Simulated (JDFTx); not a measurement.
## Electronic-structure run, with input and output: BN

BN (P6₃/mmc, 4 atoms in the cell), computed with Kohn-Sham DFT of a periodic cell, PBE, PseudoDojo-SR-PBE-0.5-standard, no spin polarisation (JDFTx 1.7.0 (patched build)).

The structure derives from an entry of the Crystallography Open Database.

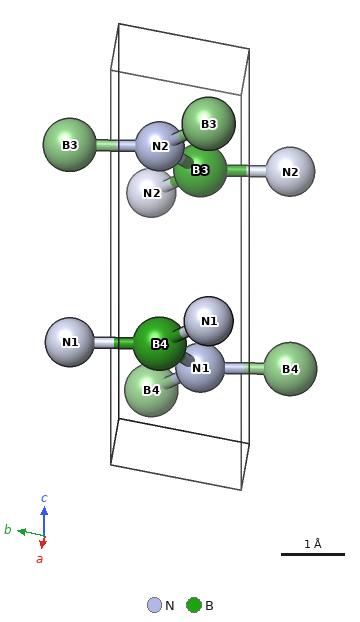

*The structure as given in the input (ball-and-stick view of the cell of the calculation, seen at an oblique angle; neighbours outside the cell are drawn fainter; atoms are numbered from 1 in the order of the input).*

**Input file**
```
lattice Hexagonal 4.7209893936 12.5396556452
coords-type Lattice
ion N      0.6666666667     0.3333333333     0.2500000000 1
ion N      0.3333333333     0.6666666667     0.7500000000 1
ion B      0.6666666667     0.3333333333     0.7500000000 1
ion B      0.3333333333     0.6666666667     0.2500000000 1

ion-species pseudo/N.upf
ion-species pseudo/B.upf
elec-cutoff 42 336
elec-ex-corr gga-PBE
elec-smearing Fermi 0.0018374661
elec-n-bands 14
electronic-minimize nIterations 30 energyDiffThreshold 1e-06
davidson-band-ratio 1.3
forces-output-coords Cartesian
include path.kpoints
symmetries none
fix-electron-density run.$VAR

dump-name bands.$VAR
dump End Ecomponents EigStats BandEigs Kpoints Forces
```

**File path.kpoints**
```
kpoint +0.0000000000 +0.0000000000 +0.0000000000 0.020000000000
kpoint +0.0714285714 +0.0000000000 +0.0000000000 0.020000000000
kpoint +0.1428571429 +0.0000000000 +0.0000000000 0.020000000000
kpoint +0.2142857143 +0.0000000000 +0.0000000000 0.020000000000
kpoint +0.2857142857 +0.0000000000 +0.0000000000 0.020000000000
kpoint +0.3571428571 +0.0000000000 +0.0000000000 0.020000000000
kpoint +0.4285714286 +0.0000000000 +0.0000000000 0.020000000000
kpoint +0.5000000000 +0.0000000000 +0.0000000000 0.020000000000
kpoint +0.4583333333 +0.0833333333 +0.0000000000 0.020000000000
kpoint +0.4166666667 +0.1666666667 +0.0000000000 0.020000000000
kpoint +0.3750000000 +0.2500000000 +0.0000000000 0.020000000000
kpoint +0.3333333333 +0.3333333333 +0.0000000000 0.020000000000
kpoint +0.2916666667 +0.2916666667 +0.0000000000 0.020000000000
kpoint +0.2500000000 +0.2500000000 +0.0000000000 0.020000000000
kpoint +0.2083333333 +0.2083333333 +0.0000000000 0.020000000000
kpoint +0.1666666667 +0.1666666667 +0.0000000000 0.020000000000
kpoint +0.1250000000 +0.1250000000 +0.0000000000 0.020000000000
kpoint +0.0833333333 +0.0833333333 +0.0000000000 0.020000000000
kpoint +0.0416666667 +0.0416666667 +0.0000000000 0.020000000000
kpoint +0.0000000000 +0.0000000000 +0.0000000000 0.020000000000
kpoint +0.0000000000 +0.0000000000 +0.2500000000 0.020000000000
kpoint +0.0000000000 +0.0000000000 +0.5000000000 0.020000000000
kpoint +0.0625000000 +0.0000000000 +0.5000000000 0.020000000000
kpoint +0.1250000000 +0.0000000000 +0.5000000000 0.020000000000
kpoint +0.1875000000 +0.0000000000 +0.5000000000 0.020000000000
kpoint +0.2500000000 +0.0000000000 +0.5000000000 0.020000000000
kpoint +0.3125000000 +0.0000000000 +0.5000000000 0.020000000000
kpoint +0.3750000000 +0.0000000000 +0.5000000000 0.020000000000
kpoint +0.4375000000 +0.0000000000 +0.5000000000 0.020000000000
kpoint +0.5000000000 +0.0000000000 +0.5000000000 0.020000000000
kpoint +0.4583333333 +0.0833333333 +0.5000000000 0.020000000000
kpoint +0.4166666667 +0.1666666667 +0.5000000000 0.020000000000
kpoint +0.3750000000 +0.2500000000 +0.5000000000 0.020000000000
kpoint +0.3333333333 +0.3333333333 +0.5000000000 0.020000000000
kpoint +0.3000000000 +0.3000000000 +0.5000000000 0.020000000000
kpoint +0.2666666667 +0.2666666667 +0.5000000000 0.020000000000
kpoint +0.2333333333 +0.2333333333 +0.5000000000 0.020000000000
kpoint +0.2000000000 +0.2000000000 +0.5000000000 0.020000000000
kpoint +0.1666666667 +0.1666666667 +0.5000000000 0.020000000000
kpoint +0.1333333333 +0.1333333333 +0.5000000000 0.020000000000
kpoint +0.1000000000 +0.1000000000 +0.5000000000 0.020000000000
kpoint +0.0666666667 +0.0666666667 +0.5000000000 0.020000000000
kpoint +0.0333333333 +0.0333333333 +0.5000000000 0.020000000000
kpoint +0.0000000000 +0.0000000000 +0.5000000000 0.020000000000
kpoint +0.5000000000 +0.0000000000 +0.5000000000 0.020000000000
kpoint +0.5000000000 +0.0000000000 +0.2500000000 0.020000000000
kpoint +0.5000000000 +0.0000000000 +0.0000000000 0.020000000000
kpoint +0.3333333333 +0.3333333333 +0.0000000000 0.020000000000
kpoint +0.3333333333 +0.3333333333 +0.2500000000 0.020000000000
kpoint +0.3333333333 +0.3333333333 +0.5000000000 0.020000000000
```

Run as:
```bash
jdftx -c 1 -i bands.in -o bands.out
```

**The program's output**
```
*************** JDFTx 1.7.0 (patched build) ***************

Input parsed successfully to the following command list (including defaults):
[... the input with its defaults ...]

---------- Initializing the Grid ----------
R =
[      4.72099     -2.36049            0  ]
[            0       4.0885            0  ]
[            0            0      12.5397  ]
unit cell volume = 242.037
G =
[     1.3309   0.768398         -0  ]
[          0     1.5368          0  ]
[          0         -0   0.501065  ]
Minimum fftbox size, Smin = [  40  40  104  ]
Chosen fftbox size, S = [  40  40  108  ]

---------- Initializing tighter grid for wavefunction operations ----------
R =
[      4.72099     -2.36049            0  ]
[            0       4.0885            0  ]
[            0            0      12.5397  ]
unit cell volume = 242.037
G =
[     1.3309   0.768398         -0  ]
[          0     1.5368          0  ]
[          0         -0   0.501065  ]
Minimum fftbox size, Smin = [  28  28  76  ]
Chosen fftbox size, S = [  28  28  80  ]

---------- Exchange Correlation functional ----------
Initalized PBE GGA exchange.
Initalized PBE GGA correlation.

---------- Setting up pseudopotentials ----------
Width of ionic core gaussian charges (only for fluid interactions / plotting) set to 0

Reading pseudopotential file 'pseudo/N.upf':
  'N' pseudopotential, 'PBE' functional
  Generated using ONCVPSP code by D. R. Hamann
  5 valence electrons, 2 orbitals, 4 projectors, 1001 radial grid points, with lMax = 1
    2S    l: 0   occupation:  2.0   eigenvalue: -0.682907
    2P    l: 1   occupation:  3.0   eigenvalue: -0.260548
  Core radius for overlap checks: 1.31 bohrs.

Reading pseudopotential file 'pseudo/B.upf':
  'B' pseudopotential, 'PBE' functional
  Generated using ONCVPSP code by D. R. Hamann
  3 valence electrons, 2 orbitals, 4 projectors, 1001 radial grid points, with lMax = 1
    2S    l: 0   occupation:  2.0   eigenvalue: -0.347027
    2P    l: 1   occupation:  1.0   eigenvalue: -0.132548
  Core radius for overlap checks: 1.18 bohrs.

Initialized 2 species with 4 total atoms.

Folded 50 k-points by 1x1x1 to 50 k-points.

---------- Setting up k-points, bands, fillings ----------
No reducable k-points.
Computing the number of bands and number of electrons
Calculating initial fillings.
nElectrons:  16.000000   nBands: 14   nStates: 50

----- Setting up reduced wavefunction bases (one per k-point) -----
average nbasis = 3141.420 , ideal nbasis = 3146.663

---------- Setting up ewald sum ----------
Optimum gaussian width for ewald sums = 1.973305 bohr.
Real space sum over 1183 unit cells with max indices [  6  6  3  ]
Reciprocal space sum over 2783 terms with max indices [  5  5  11  ]

---------- Allocating electronic variables ----------
Reading n from file 'run.n' ... done
Initializing wave functions:  linear combination of atomic orbitals

----------- Band structure minimization -------------
Minimization will be done independently for each quantum number.

---- Minimization of quantum number:     0  [ +0.0000000 +0.0000000 +0.0000000 ]  0.040000000 ----
BandDavidson: Iter:   0  Eband: +0.134016973986192
BandDavidson: Iter:   1  Eband: +0.119097106535627  dEband: -1.491987e-02
BandDavidson: Iter:   2  Eband: +0.117652550312036  dEband: -1.444556e-03
BandDavidson: Iter:   3  Eband: +0.116903256611557  dEband: -7.492937e-04
[... 818 lines of inner loops ...]
BandDavidson: Iter:  13  Eband: +0.103279250670807  dEband: -1.234094e-06
BandDavidson: Iter:  14  Eband: +0.103278543481136  dEband: -7.071897e-07
BandDavidson: Converged (dEband<1.000000e-06)
	FillingsUpdate:  mu: +0.284603072  nElectrons: 16.000000

Dumping 'bands.eigStats' ...
	eMin: -0.479345 at state 0 ( [ +0.000000 +0.000000 +0.000000 ] spin 0 )
	HOMO: +0.176170 at state 12 ( [ +0.291667 +0.291667 +0.000000 ] spin 0 )
	mu  : +0.284603
	LUMO: +0.334395 at state 7 ( [ +0.500000 +0.000000 +0.000000 ] spin 0 )
	eMax: +0.738198 at state 4 ( [ +0.285714 +0.000000 +0.000000 ] spin 0 )
	HOMO-LUMO gap: +0.158224
	Optical gap  : +0.172199 at state 49 ( [ +0.333333 +0.333333 +0.500000 ] spin 0 )
Done!
```

**Summary**

```json
{"quantity": "outcome", "value": "converged"}
{"quantity": "space group (tolerance 0.01 Å)", "value": "P6₃/mmc (194)"}
{"quantity": "electrons treated", "value": "16"}
{"quantity": "gap on the band path", "value": "4.31 eV"}
{"quantity": "hardware", "value": "1 thread of AMD EPYC (Zen 5), 16 GiB of memory available, shared host"}
{"quantity": "wall time", "value": "13 s"}
{"quantity": "peak memory", "value": "0.1 GiB"}
```
